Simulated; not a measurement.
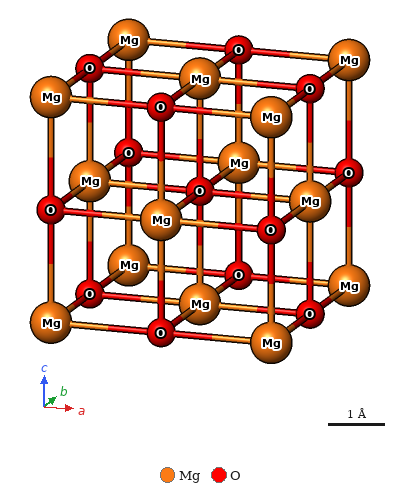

Fig. 1: The structure as given in the input (ball-and-stick view of the cell 4 times as large as that of the calculation, set on its symmetry axes, seen slightly off an axis). Near neighbours in the crystal (not all of them lie inside the picture): Mg has 6 O at 2.11 Å; O has 6 Mg at 2.11 Å.

Single-point calculation of MgO

MgO (Fm-3m, 2 atoms in the cell), computed with DFT, PBEsol, plane waves, PAW, no spin polarisation.

The structure derives from an entry of the Crystallography Open Database.

Log:
```
Engine: dft, x86_64-unknown-linux-gnu
Pseudopotentials: kind: paw
Pseudopotential: Mg, paw, valence charge 10, recommended cutoff 420 eV (normal), Mg.paw
Pseudopotential: O, paw, valence charge 6, recommended cutoff 420 eV (normal), O.paw
Functional definition: PBEsol
  exchange = pbesol_x
  correlation = pbesol_c
Crystal: 2 atoms, lattice volume = 18.711 Å³
Basis set: ecut = 420 eV, 339 PW (Γ), exchange–correlation on 40×40×40 points (8 copies of the dense FFT grid, shifted against one another)
Bands: 12, of which v1, the nominal top of the filled ones, is band 8 counted from 1 (7 counted from 0)
Symmetry: 48 space group operations
Space group: Fm-3m (ITA 225), of the structure as read, at distance tolerance 2.7e-5 Å
k-points: 4 of 27
Non-local potential: Mg, projectors of the file, l = 0: 3, l = 1: 2, l = 2: 1
Non-local potential: O, projectors of the file, l = 0: 2, l = 1: 2, l = 2: 1
PAW form: soft (Blöchl's): semilocal exchange-correlation on the pseudo side does not see the compensation charge
PAW frozen core: Mg, regenerated for the run's functional, and the local potential with it (the file was generated under x = pbe(κ = 0.804, μ = 0.2195149727645171), c = pbe(β = 0.06672455060314922))
PAW frozen core: O, regenerated for the run's functional, and the local potential with it (the file was generated under x = pbe(κ = 0.804, μ = 0.2195149727645171), c = pbe(β = 0.06672455060314922))
PAW one-centre angular grid: Mg, 110 points (default); XC on 64 Gauss nodes
PAW one-centre angular grid: O, 110 points (default); XC on 64 Gauss nodes
Initial density: superposition of atomic densities (neutral atoms: chi_scale 0, normalization atom), corrected by the library's trained network
Initial wavefunctions: pseudopotential atomic-orbital guess
Functional: x = pbesol(κ = 0.804, μ = 0.12345679012345678), c = pbesol(β = 0.046)
SCF iter   1: F=—  HF=-2475.779130 eV  |F-HF|=—  |Δ(HF+E_count)|=         —  Δρ=9.68e-3  dr2=1.20e-2  ethr=1.77e-3  ⟨swp⟩=5.8  Hψ=282  notcnv=0
preconditioner: auto → none  [insulator: Δε(μ)=4.494 eV  Ē_g=18.358 eV  σ=0.020 eV  W_gap=1.00  n_scr=8 (ndim 8)  ℏωp=24.3 eV  f_vac=0.000  D(μ)=0.00/eV (n_scr^D=0)  ε∞_Penn≈2.7]
SCF iter   2: F=—  HF=-2475.776025 eV  |F-HF|=—  |Δ(HF+E_count)|=   3.10e-3  Δρ=3.56e-3  dr2=1.69e-3  ethr=7.50e-5  ⟨swp⟩=2.0  Hψ=107  notcnv=0
SCF iter   3: F=—  HF=-2475.775444 eV  |F-HF|=—  |Δ(HF+E_count)|=   5.82e-4  Δρ=6.84e-4  dr2=4.35e-5  ethr=1.05e-5  ⟨swp⟩=2.0  Hψ=75  notcnv=0
SCF iter   4: F=—  HF=-2475.775412 eV  |F-HF|=—  |Δ(HF+E_count)|=   3.15e-5  Δρ=9.66e-5  dr2=4.88e-7  ethr=2.72e-7  ⟨swp⟩=2.5  Hψ=78  notcnv=0
SCF iter   5: F=—  HF=-2475.775414 eV  |F-HF|=—  |Δ(HF+E_count)|=   1.73e-6  Δρ=3.77e-5  dr2=1.32e-7  ethr=3.05e-9  ⟨swp⟩=2.2  Hψ=77  notcnv=0
SCF iter   6: F=-2475.775414 eV  HF=-2475.775414 eV  |F-HF|=2.01e-10  |Δ(HF+E_count)|=   8.81e-8  Δρ=1.50e-6  dr2=2.05e-10  ethr=6.25e-10  ⟨swp⟩=5.0  Hψ=221  notcnv=0
SCF 1 converged in 6 iterations: F = -2475.775414 eV  dr2 = 2.05e-10
  greatest PAW one-centre occupation: 1.000 electrons in one spin orbital (limit 2), on the Mg atom at site 0 (counted from 0), in its partial waves of l = 0
```

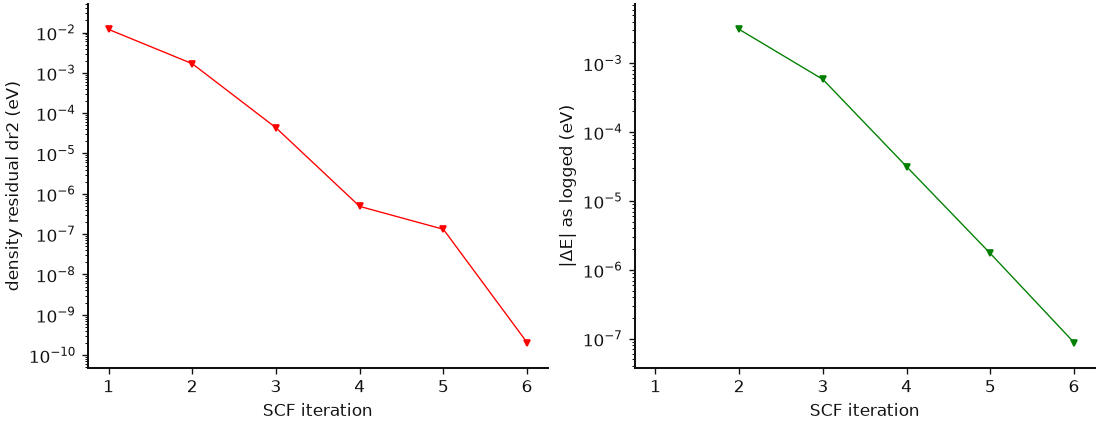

Fig. 2: Convergence of the self-consistent field: density residual dr2 and size of the energy change against the SCF iteration. The residual falls at every step.

```
SCF converged after 6 iterations
Free energy (F): -2475.775414 eV
Harris-Foulkes:  -2475.775414 eV  (|F-HF|=2.01e-10)
Internal energy: -2475.775414 eV  (E = F + TS)
E sigma→0 (E₀):  -2475.775414 eV
Fermi energy:    10.364433 eV
--- Per-component energies (eV) ---
  E_band       = -292.017265
  E_kinetic    = 255.287512
  E_local      = -1602.497920  (includes V_loc(G=0)·N_el)
  E_nonlocal   = 143.778751
  E_hartree    = 553.358101
  E_xc         = -103.889202
  E_vxc        = -133.861620  (∫ρ·V_xc dr)
  E_paw        = -433.214808  (= ΣΔE_a)
  E_vpaw       = -61.442383  (= ΣTr[D̂ρ^β])
  E_aug_tail   = 0.002530  (compensation charges beyond the density's cutoff)
  E_ewald      = -1288.694529
  E_core_change = 0.094150  (= ΣΔE_core)
  E_smearing   = -0.000000  (= −TS)
  E_closure    = 0.000000  (closes the sum)
  Σ components = -2475.775414   (vs F -2475.775414, Δ=0.00e0)
--- Forces (eV/Å), atoms counted from 1 ---
  atom   1  Mg    -0.00000000     0.00000000    -0.00000000
  atom   2  O      0.00000000     0.00000000     0.00000000
  max |Σ_I F_I| component: 1.12e-29 eV/Å
--- Stress (GPa, compression-positive) ---
        0.440160       0.000000      -0.000000
        0.000000       0.440160       0.000000
       -0.000000      -0.000000       0.440160
  P = ⅓ Tr σ = 0.4402 GPa (4.402 kbar)
--- Band table (eV) ---
  k-point 0: bands = ["-63.8956", "-30.8102", "-30.8102", "-30.8102", "-9.1197", "8.0790", "8.0790", "8.0790", "12.6498", "23.6712", "23.6712", "23.6712"]
  k-point 1: bands = ["-63.8890", "-30.8768", "-30.8169", "-30.8169", "-8.1507", "4.3426", "7.5726", "7.5726", "15.5615", "20.2160", "24.4442", "24.4442"]
  k-point 2: bands = ["-63.8868", "-30.8684", "-30.8323", "-30.8323", "-7.9402", "4.5865", "7.0084", "7.0084", "17.2170", "17.8723", "21.7558", "26.0944"]
  k-point 3: bands = ["-63.8845", "-30.8679", "-30.8634", "-30.8281", "-7.5498", "4.7969", "4.9654", "7.0661", "18.1770", "20.1015", "20.4175", "25.6526"]
```

The run was set up as follows.

The input:
```yaml
crystal:
  lattice:
    - [0.0, 2.1071294726, 2.1071294726]
    - [2.1071294726, 0.0, 2.1071294726]
    - [2.1071294726, 2.1071294726, 0.0]
  atoms:
    - { symbol: Mg, position: [0.0, 0.0, 0.0] }
    - { symbol: O, position: [0.5, 0.5, 0.5] }
basis:
  ecutwfc: 420
kpoints:
  mp_grid: { grid: [3, 3, 3] }
hamiltonian:
  xc: pbesol
scf:
  occupations: { method: gaussian, width: 0.02 }
output:
  forces: true
  eigenvalues: true
  stress: true
```

Launched with:
```bash
dft run input.yaml --threads 2 --pin off --max-ram 5120MiB --backend cpu --events-out ev --progress --plain --runs-dir out
```

Summary:

| quantity | value |
| --- | --- |
| outcome | converged |
| space group (tolerance 0.01 Å) | Fm-3m (225) |
| electrons treated | 16 |
| free energy | −2475.7754 eV |
| Fermi energy | 10.364 eV |
| gap on the k-point mesh | 4.57 eV |
| pressure | 0.44 GPa |
| largest force (length of the vector) | under 0.001 eV/Å |
| hardware | 2 threads of AMD EPYC (Zen 3), 32 GiB of memory available, shared host |
| peak memory | 0.29 GiB |

Notes:

Settings noted for this run: kpoints.mp_grid.grid set to [3, 3, 3] (from [10, 10, 10]). These settings are looser than, or depart from, a standard set-up, so the numbers are not reference values for this system.
